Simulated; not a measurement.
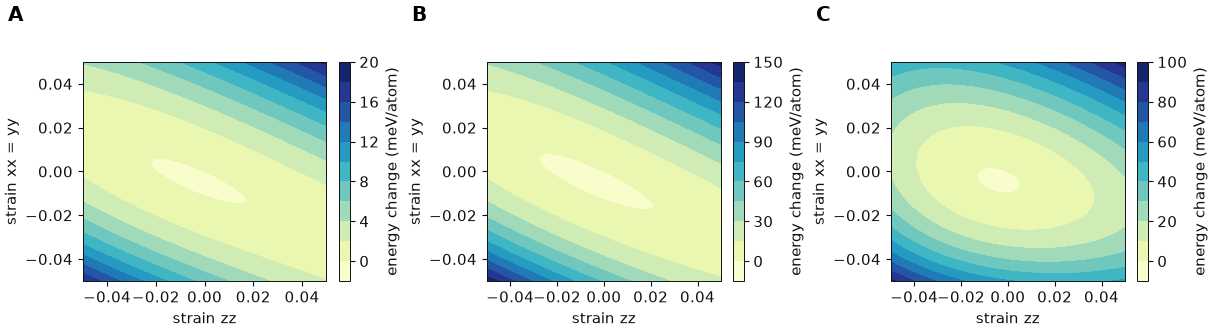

Each panel shows the map of the energy change over strain zz and strain xx = yy for one of these solids: GaNi, Pm-3m (No. 221), 12.0 Å³/atom; K, Im-3m (No. 229), 71.8 Å³/atom; MgS, Fm-3m (No. 225), 17.6 Å³/atom.

Computed with an electronic-structure code: biaxial strain in the xy plane and strain along z of a crystal, fractional coordinates fixed, by plane-wave density functional theory with PAW datasets, free energies less that of the undisturbed cell, pressure positive in compression. Level: PBEsol, no spin polarisation.

### Match the panels to the solids.

A is K (energy change from 0.00 meV/atom to 18.62 meV/atom); B is GaNi (energy change from 0 meV/atom to 145 meV/atom); C is MgS (energy change from 0.00 meV/atom to 95.05 meV/atom).

For GaNi, limits of the calculation: no spin polarisation, a magnetic state may lie lower; reference crystal is not relaxed.

For K, limits of the calculation: reference crystal is not relaxed.

For MgS, limits of the calculation: reference crystal is not relaxed.

Time and hardware: 74 of the runs behind this (PBEsol single point) took 0.86 to 18 s of wall time each (median 7 s), on one thread of Arm Neoverse N1 or Arm Neoverse V1. The hosts were shared with other jobs. The program was a development build.
